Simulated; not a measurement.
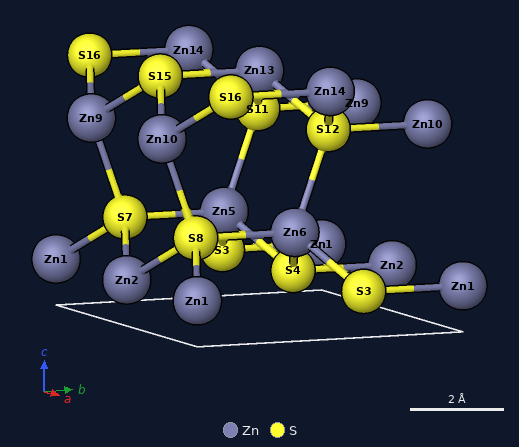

A slab of composition ZnS (cut from the P6_3mc phase), before the constrained relaxation. A ball-and-stick model of the cell of the calculation, outlined in the plane, without the vacuum (origin shifted), seen slightly off an axis.

Case: clean slab, lower planes held. The slab is the (1 0 0) face of ZnS. 8 atoms are held fixed.

Method: DFT PBE+D3(BJ), scalar-relativistic, plane waves, PAW.

The input:
```yaml
crystal:
  lattice:
    - [7.5878855742, 0.0, 0.0]
    - [0.0, 6.2354893669, 0.0]
    - [0.0, 0.0, 20.3808677788]
  atoms:
    - { symbol: Zn, position: [0.5, 0.9943873708, 0.3925249939] }
    - { symbol: Zn, position: [0.0, 0.9943873708, 0.3925249939] }
    - { symbol: S, position: [0.5, 0.6206126292, 0.3925249939] }
    - { symbol: S, position: [0.0, 0.6206126292, 0.3925249939] }
    - { symbol: Zn, position: [0.75, 0.4943873708, 0.4462624969] }
    - { symbol: Zn, position: [0.25, 0.4943873708, 0.4462624969] }
    - { symbol: S, position: [0.75, 0.1206126292, 0.4462624969] }
    - { symbol: S, position: [0.25, 0.1206126292, 0.4462624969] }
    - { symbol: Zn, position: [0.75, 0.9943873708, 0.5537375031] }
    - { symbol: Zn, position: [0.25, 0.9943873708, 0.5537375031] }
    - { symbol: S, position: [0.75, 0.6206126292, 0.5537375031] }
    - { symbol: S, position: [0.25, 0.6206126292, 0.5537375031] }
    - { symbol: Zn, position: [0.0, 0.4943873708, 0.6074750061] }
    - { symbol: Zn, position: [0.5, 0.4943873708, 0.6074750061] }
    - { symbol: S, position: [0.0, 0.1206126292, 0.6074750061] }
    - { symbol: S, position: [0.5, 0.1206126292, 0.6074750061] }
basis:
  ecutwfc: 420
kpoints:
  mp_grid: { grid: [2, 3, 1] }
hamiltonian:
  xc: pbe
  dispersion: d3bj
scf:
  occupations: { method: gaussian, width: 0.05 }
output:
  forces: true
  eigenvalues: true
  write_density: true
  write_potential: true
  elf: true
  volumetric_format: npy
relax:
  adjacent_minimum: "off"
  f_tol: 0.03
  max_steps: 70
  constraints: [{ sites: [0, 1, 2, 3, 4, 5, 6, 7] }]
efield:
  axis: 3
  dipole_correction: true
  ramp_width: 0.04
```

Command:
```bash
dft run input.yaml --threads 4 --pin off --max-ram 10240MiB --backend cpu --events-out ev --progress --plain --runs-dir out
```

> What does the optimiser find from here?

After 4 geometry steps the energy has fallen by 0.940 eV per cell of the calculation. Largest force component left free by the constraints: 1.2 eV/Å at the start, 0.016 eV/Å at the end. The largest moves, 0.59 Å, are those of Zn13 and Zn14. Zn13 goes at 39° to the normal (−c side). By element the largest moves are Zn 0.59 Å, S 0.22 Å. The cell stays as it was. Among the contacts that change: Zn13–S15 2.331 → 2.210 Å, S7–Zn9 2.328 → 2.429 Å, S11–Zn13 2.328 → 2.268 Å, Zn5–S11 2.328 → 2.383 Å. Among the angles between lasting bonds that change: Zn6–S12–Zn13 109.2° → 94.9°, S11–Zn14–S16 109.8° → 122.5°, Zn9–S16–Zn14 109.8° → 97.9°. Cost: 79 s on 4 threads of Intel(R) Xeon(R) Processor @ 2.70GHz, on a shared host, peak memory 1.6 GiB.

History of the run:

```
step  E − E(0), meV/atom  largest force component, eV/Å
   0                0.00                         1.2057
   1              -36.31                         0.7187
   2              -54.84                         0.3122
   3              -58.62                         0.0659
   4              -58.74                         0.0157
```

After the run, drawn alike:

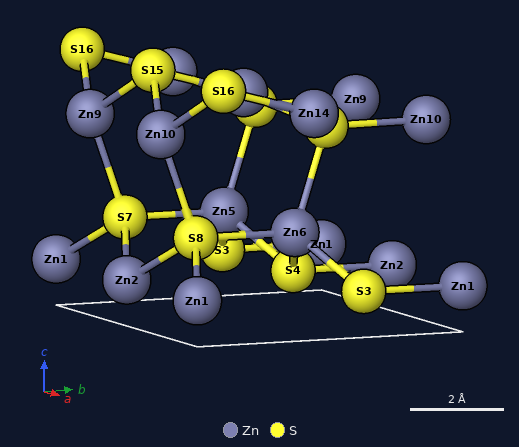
